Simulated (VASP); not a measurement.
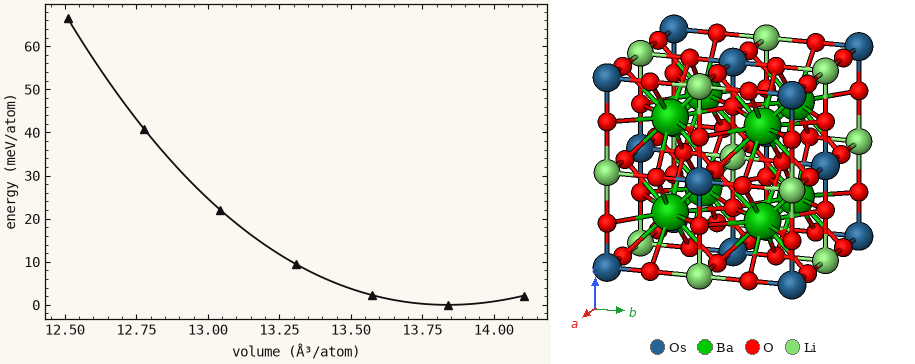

Plotted: energy against volume for Ba₂LiOsO₆, space group Fm-3m (No. 225). The conventional cell is drawn beside the plot.

Cell as given: a = 5.731 Å, b = 5.731 Å, c = 5.731 Å, α = 60.00°, β = 60.00°, γ = 60.00°; 10 atoms.

Calculation (VASP 6.6.1): plane-wave DFT, no spin polarisation; energies at scaled volumes of the given cell, shape and fractions fixed, counted from the fit's minimum, third-order Birch-Murnaghan fit. Level: PBE.

```json
{"setting": "k mesh", "value": "6×6×6"}
{"setting": "occupations", "value": "Fermi–Dirac"}
{"setting": "smearing width", "value": "0.05 eV"}
{"setting": "potentials", "value": "VASP PAW PBE potentials, recommended"}
{"setting": "wave cutoff", "value": "520 eV"}
```

What equilibrium volume and bulk modulus follow from the curve?

A third-order Birch–Murnaghan fit gives V0 = 13.84 Å³/atom, B0 = 138 GPa and B′ = 4.6.

Limits of the calculation: the atomic fractions, and in a volume scan the shape, are frozen while scaling, which makes layered, chain and framework solids too stiff.

Wall time of the runs with 10 atoms in the input: PBE single point, 3.1 min; PBE equation of state (7 runs), 2.4 to 20 min each. They ran on one MPI rank of AMD EPYC 7R13 (Zen 3). Launch command: `mpirun -np 1 vasp_std > vasp.out`. The times give a sense of scale, and aren't a controlled comparison. The hosts were shared with other jobs.
